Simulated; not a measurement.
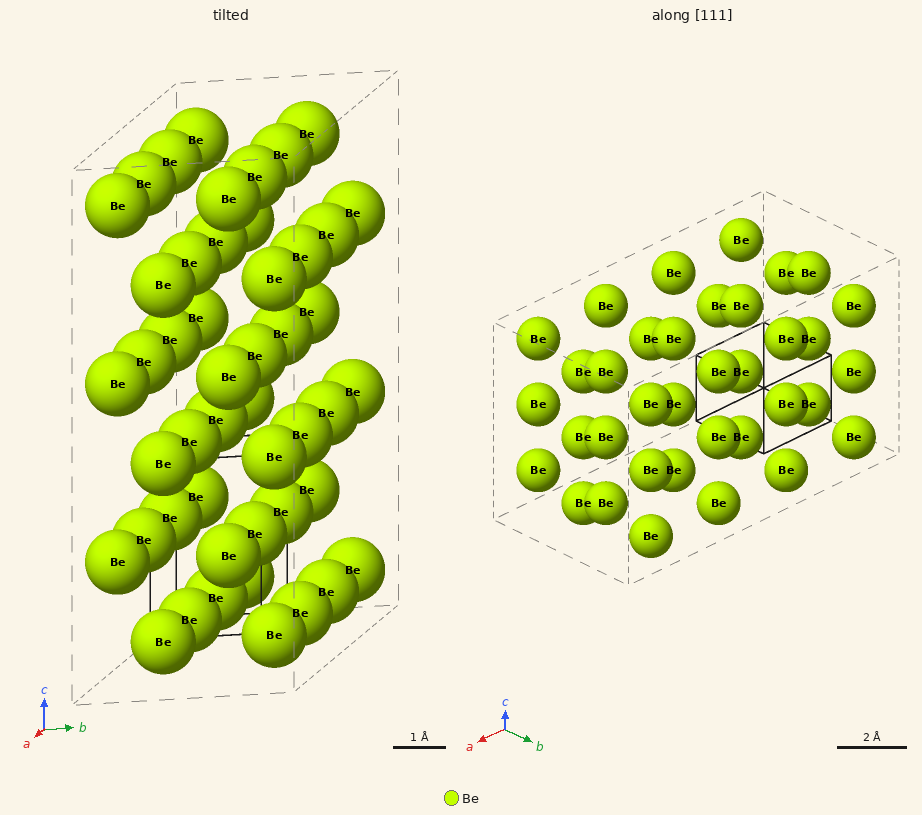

The figure gives a spheres-only picture of the atoms, viewed slightly off an axis and along [111]. A block of 4×2×3 cells is shown, with one conventional unit cell in solid outline. Cell: a = 2.268 Å, b = 2.268 Å, c = 3.552 Å, α = 90.00°, β = 90.00°, γ = 120.00°.

- The element is beryllium.
- The symmetry is that of P6_3/mmc (No. 194), on a primitive hexagonal lattice.
- This arrangement goes by the name hexagonal close-packed (Mg type).
- The cell holds two atoms.
- Each Be atom has twelve Be in an anticuboctahedral arrangement at about 2.2 to 2.3 Å around it.

The model was built from a measured structure from the Crystallography Open Database. The cell was then strained or its atoms displaced on purpose. It went into a calculation with the program.

Time and hardware: the run behind this (2 atoms in its input) needed 6 s on one thread of Arm Neoverse V1, with a peak memory of 0.24 GiB. The host was shared, so the time is rough. The program was a development build.
